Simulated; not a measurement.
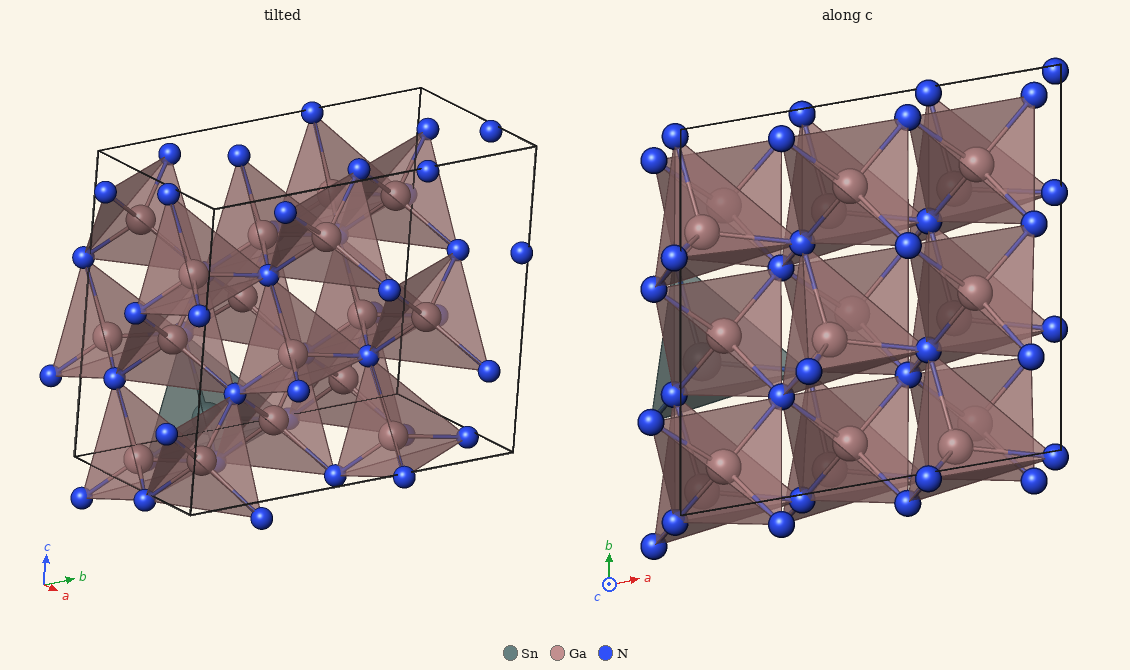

Drawn in the polyhedral manner and seen slightly off an axis and along the c axis. The simulation cell is drawn as a box. A few atoms beyond the faces are included. Cell: a = 7.568 Å, b = 7.568 Å, c = 7.568 Å, α = 78.22°, β = 78.22°, γ = 78.22°.

What is this?

- The solid is Ga$_{17}$SnN$_{18}$.
- It is rhombohedral (trigonal R), space group R3m (No. 160).
- One cell contains 17 Ga, 1 Sn, 18 N, 36 atoms in all.
- The polyhedra are GaN4 tetrahedra and SnN4 tetrahedra; they share corners.
- Sn bonds to four N in a tetrahedral arrangement at about 2.1 Å. The neighbours of Ga are four N in a tetrahedral arrangement at about 1.9 Å.
- The numbers of neighbours within bonding distance are N 4.
- The bonds build a three-dimensional framework.

Origin of the cell: a structure listed in the Materials Project, repeated into a supercell with a point defect put in. The atoms were relaxed in a fixed cell with DFT PBEsol, scalar-relativistic, plane waves, PAW.

Run time: the PBEsol relaxation behind this (36 atoms in its input) needed 57 s on 8 threads of Arm Neoverse V2, with a peak memory of 1.8 GiB. The host was shared, so the time is rough. The program was a development build.
